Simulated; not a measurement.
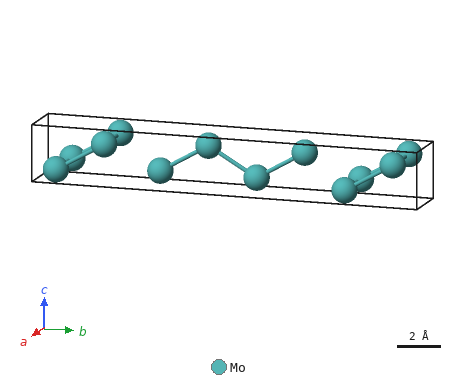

Shown here is a ball-and-stick view of the crystal, taken slightly off an axis. The conventional unit cell is drawn as a box.

Lattice: a = 2.492 Å, b = 18.999 Å, c = 2.742 Å, α = 90.00°, β = 90.00°, γ = 90.00°.

Q: Give the number of atoms in the outlined cell.

A: 8 (molybdenum), counting shared atoms by their share.

Q: Which Bravais lattice does it have?

A: Base-centred orthorhombic.

Q: Give the space group.

A: Cmcm (No. 63), with Mo on 4c and Mo on 4c.

Origin of the cell: a structure listed in the Materials Project. The cell was then strained or its atoms displaced on purpose. It was run through an electronic-structure code as a DFT input.

At this level of theory the run's own cell isn't at rest (force components up to 0.8 eV/Å), so its distances can differ from those at equilibrium, the more so the softer the solid.

The PBEsol single point behind this (4 atoms in its input) took 36 s of wall time on 2 threads of Arm Neoverse V2, with a peak memory of 1.4 GiB. The host was shared with other jobs. The program was a development build.
